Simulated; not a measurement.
Ti$_{2}$O: single-point calculation (part 2 of 2)

Continued. System: Ti$_{2}$O (slab, 21 atoms in the cell). Method: DFT PBE, scalar-relativistic, plane waves, PAW, no spin polarisation; cutoff 420 eV, 12×7×1 k-mesh, Gaussian smearing of 0.1 eV. The structure derives from an entry of the Crystallography Open Database. It belongs to a series of runs on one base structure; here: repeats removed: -2.

Output, continued
```
  k-point 1: bands = ["-50.9096", "-50.7550", "-50.7391", "-50.7172", "-50.6938", "-50.6710", "-50.6585", "-50.6554", "-50.6475", "-50.6395", "-50.6315", "-50.6256", "-50.6193", "-50.5156", "-27.4512", "-27.3455", "-27.3099", "-27.2924", "-27.2633", "-27.2470", "-27.2046", "-27.1626", "-27.1449", "-27.0996", "-27.0792", "-27.0321", "-27.0151", "-26.9887", "-26.9808", "-26.9410", "-26.9323", "-26.9136", "-26.8906", "-26.8600", "-26.8589", "-26.8455", "-26.8267", "-26.8185", "-26.7975", "-26.7963", "-26.7862", "-26.7814", "-26.7717", "-26.7695", "-26.7550", "-26.7483", "-26.7408", "-26.7308", "-26.7244", "-26.7226", "-26.7124", "-26.7072", "-26.7063", "-26.6889", "-26.5947", "-26.5906", "-14.5735", "-14.5001", "-14.3971", "-14.2981", "-14.2204", "-14.1773", "-11.1971", "-1.6497", "-1.4078", "-1.1615", "-1.0454", "-1.0043", "-0.7910", "-0.6364", "-0.5531", "-0.4811", "-0.4257", "-0.1212", "0.0735", "0.1458", "0.2471", "0.2730", "0.3434", "0.4163", "0.4613", "2.3367", "2.6638", "2.9365", "3.2932", "3.6658", "3.7201", "3.9993", "4.0900", "4.1848", "4.3959", "5.0087", "5.1071", "5.1616", "5.3385", "5.5714", "5.6775", "5.8231", "5.8631", "5.9481", "6.1256", "6.3063", "6.4597", "6.6258", "6.8021", "6.9899", "7.0023", "7.0460", "7.0790", "7.0977", "7.1632", "7.2162", "7.2321", "7.2815", "7.3243", "7.4110", "7.4560", "7.5106", "7.5526", "7.5994", "7.6956", "7.7613", "7.7651", "7.7991", "7.8755", "7.8849"]
  k-point 2: bands = ["-50.9072", "-50.7420", "-50.7273", "-50.7075", "-50.6869", "-50.6693", "-50.6661", "-50.6569", "-50.6538", "-50.6486", "-50.6370", "-50.6320", "-50.6249", "-50.5197", "-27.4473", "-27.3165", "-27.2765", "-27.2592", "-27.2449", "-27.2309", "-27.2090", "-27.1987", "-27.1570", "-27.1137", "-27.0502", "-27.0108", "-26.9808", "-26.9721", "-26.9484", "-26.9339", "-26.9069", "-26.8945", "-26.8839", "-26.8736", "-26.8524", "-26.8449", "-26.8179", "-26.8173", "-26.8080", "-26.8029", "-26.7965", "-26.7923", "-26.7903", "-26.7848", "-26.7800", "-26.7716", "-26.7664", "-26.7541", "-26.7469", "-26.7353", "-26.7247", "-26.7162", "-26.7045", "-26.7008", "-26.6238", "-26.6047", "-14.5534", "-14.4860", "-14.3901", "-14.2970", "-14.2225", "-14.1795", "-11.1922", "-1.6389", "-1.3791", "-1.3293", "-1.1496", "-1.0057", "-0.8808", "-0.6813", "-0.5179", "-0.5072", "-0.4440", "-0.0741", "0.0988", "0.1626", "0.2520", "0.2770", "0.3358", "0.3982", "0.4451", "2.2462", "2.7523", "3.4313", "3.7270", "3.7296", "3.9277", "4.1723", "4.3887", "4.4632", "4.6075", "4.9622", "5.1574", "5.2016", "5.3409", "5.4895", "5.6376", "5.6738", "5.8458", "5.9638", "6.1324", "6.2697", "6.3930", "6.4368", "6.5989", "6.6526", "6.7554", "6.8040", "6.8530", "6.9762", "7.0505", "7.1632", "7.2368", "7.3229", "7.3577", "7.3961", "7.5163", "7.5283", "7.5682", "7.6742", "7.7305", "7.7598", "7.8228", "7.9236", "7.9820", "8.0199"]
  k-point 27: bands = ["-50.8719", "-50.6609", "-50.6518", "-50.6498", "-50.6456", "-50.6427", "-50.6418", "-50.6412", "-50.6341", "-50.6297", "-50.6278", "-50.6242", "-50.6112", "-50.4944", "-27.4227", "-27.3448", "-27.3184", "-27.3160", "-27.2899", "-27.2724", "-27.2687", "-27.2612", "-27.2501", "-27.2378", "-27.2204", "-27.2045", "-27.1806", "-27.1250", "-27.1036", "-27.0711", "-26.9879", "-26.9790", "-26.9450", "-26.9400", "-26.9325", "-26.9224", "-26.9084", "-26.8909", "-26.8848", "-26.8753", "-26.8669", "-26.8596", "-26.8569", "-26.8240", "-26.8238", "-26.8196", "-26.8154", "-26.8085", "-26.8073", "-26.8016", "-26.7866", "-26.7837", "-26.7628", "-26.7285", "-26.6953", "-26.6260", "-14.1912", "-14.1885", "-14.1870", "-14.1810", "-14.1595", "-14.0613", "-10.9574", "-1.6585", "-1.6572", "-1.4932", "-1.4788", "-1.3141", "-1.2460", "-0.4504", "-0.4350", "-0.4338", "-0.4273", "-0.4222", "-0.4061", "-0.3936", "-0.3372", "-0.2058", "-0.1600", "0.0149", "0.0339", "2.2807", "2.8532", "3.1496", "4.8457", "4.8528", "4.9305", "4.9551", "5.0180", "5.0568", "5.1572", "5.1596", "5.2461", "5.2557", "5.3010", "5.3989", "5.4662", "5.7149", "5.7246", "5.8216", "5.8253", "5.8841", "5.9733", "6.1425", "6.2504", "6.3288", "6.5039", "6.5545", "6.6870", "6.7090", "6.8474", "6.9511", "7.1958", "7.3510", "7.5911", "7.5998", "7.6865", "7.7674", "7.9122", "7.9437", "8.0368", "8.0955", "8.2357", "8.4379", "8.4553", "8.6726"]
```

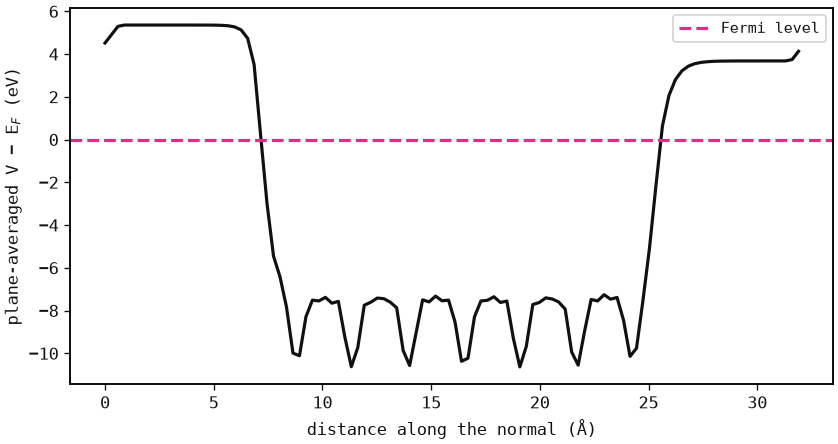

Plane average of the electrostatic potential energy of an electron across the cell, from the Fermi level. The vacuum level lies 3.68 eV above the Fermi level on the upper side and 5.36 eV on the lower.

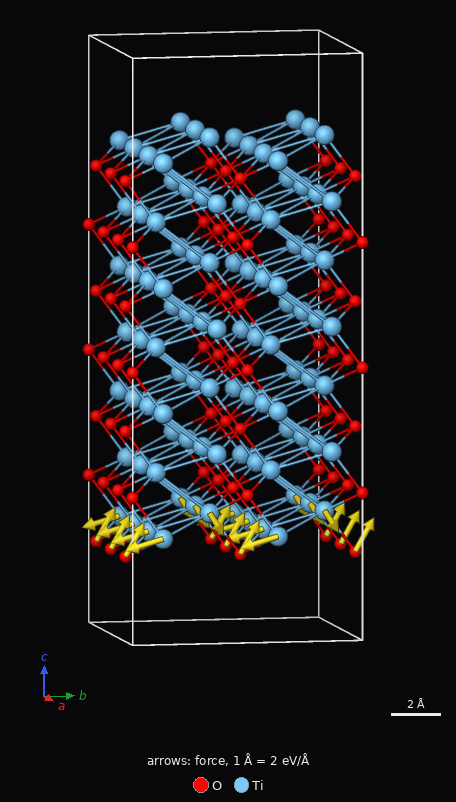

Forces on the atoms as yellow arrows (ball-and-stick view of the 3 × 2 repeat of the cell, with the vacuum cut short, seen slightly off an axis); the smallest are left out. The largest act on Ti2 (3.32 eV/Å); O1 (3.24 eV/Å); Ti3 (2.26 eV/Å). Atoms are counted from 1 in the order of the input and aren't labelled in the picture. The geometry is not a stationary point of this energy.

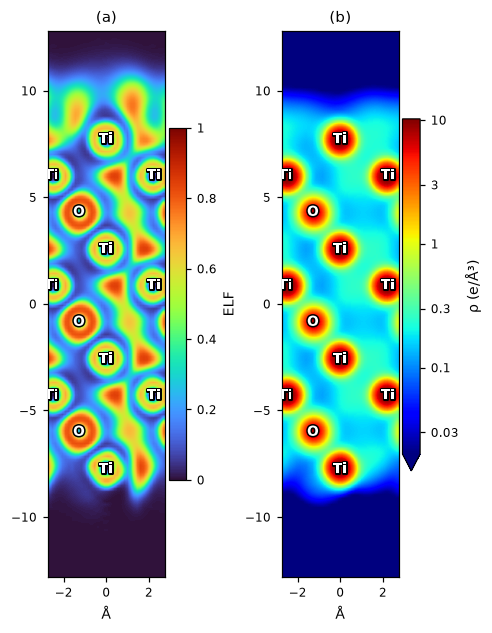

(a) ELF; (b) valence pseudo-density on the (100) plane of the calculation cell, a cut from vacuum to vacuum. Ti–O (2.14 Å): the density is about 0.42 e/Å³ at the midpoint; the ELF is about 0.10 at the midpoint (a polar contact without a shared pair, in a metal). Ti–Ti (2.83 Å): ρ at the midpoint is about 0.23 e/Å³; the ELF is about 0.30 at the midpoint; no localised pair between them. The density dies away to nearly zero in the vacuum. The strong features right at Ti lie inside the PAW spheres (semicore, d or f shells) and say nothing about bonding. The plotted fields are those of the smooth pseudo-waves, so they aren't physical inside the PAW spheres.

This output came from the following input.

Input
```yaml
crystal:
  lattice:
    - [2.9789705292, 0.0, 0.0]
    - [0.0, 4.8053027758, 0.0]
    - [0.0, 0.0, 32.1990943692]
  atoms:
    - { symbol: O, position: [0.5, 0.0, 0.2329258057] }
    - { symbol: Ti, position: [0.0, 0.2661701767, 0.2596332252] }
    - { symbol: Ti, position: [0.5, 0.7338298233, 0.2863406446] }
    - { symbol: O, position: [0.0, 0.0, 0.313048064] }
    - { symbol: Ti, position: [0.5, 0.2661701767, 0.3397554834] }
    - { symbol: Ti, position: [0.0, 0.7338298233, 0.3664629029] }
    - { symbol: O, position: [0.5, 0.0, 0.3931703223] }
    - { symbol: Ti, position: [0.0, 0.2661701767, 0.4198777417] }
    - { symbol: Ti, position: [0.5, 0.7338298233, 0.4465851611] }
    - { symbol: O, position: [0.0, 0.0, 0.4732925806] }
    - { symbol: Ti, position: [0.5, 0.2661701767, 0.5] }
    - { symbol: Ti, position: [0.0, 0.7338298233, 0.5267074194] }
    - { symbol: O, position: [0.5, 0.0, 0.5534148389] }
    - { symbol: Ti, position: [0.0, 0.2661701767, 0.5801222583] }
    - { symbol: Ti, position: [0.5, 0.7338298233, 0.6068296777] }
    - { symbol: O, position: [0.0, 0.0, 0.6335370971] }
    - { symbol: Ti, position: [0.5, 0.2661701767, 0.6602445166] }
    - { symbol: Ti, position: [0.0, 0.7338298233, 0.686951936] }
    - { symbol: O, position: [0.5, 0.0, 0.7136593554] }
    - { symbol: Ti, position: [0.0, 0.2661701767, 0.7403667748] }
    - { symbol: Ti, position: [0.5, 0.7338298233, 0.7670741943] }
basis:
  ecutwfc: 420
kpoints:
  mp_grid: { grid: [12, 7, 1] }
hamiltonian:
  xc: pbe
scf:
  occupations: { method: gaussian, width: 0.1 }
output:
  forces: true
  stress: true
  eigenvalues: true
  write_density: true
  write_potential: true
  elf: true
  volumetric_format: npy
efield:
  axis: 3
  dipole_correction: true
  ramp_width: 0.04
```

Command:
```bash
dft run input.yaml --threads 2 --pin off --max-ram 5120MiB --backend cpu --events-out ev --progress --plain --runs-dir out
```

Results in brief

| quantity | value |
| --- | --- |
| outcome | converged |
| electrons treated | 210 |
| free energy | −38983.2326 eV |
| work function, top face | 3.68 eV |
| work function, bottom face | 5.36 eV |
| Fermi energy | 6.477 eV |
| gap on the k-point mesh | none (metallic) |
| work function (upper face) | 3.68 eV |
| largest force (length of the vector) | 3.321 eV/Å |
| hardware | 2 threads of Intel Xeon @ 2.90GHz (Ice Lake), 32 GiB of memory available, shared host |
| wall time | 1.8 min (CPU time 3.7 min) |
| peak memory | 1.7 GiB |

Warnings of the run: the exchange-correlation potential is rough where the density is thin.
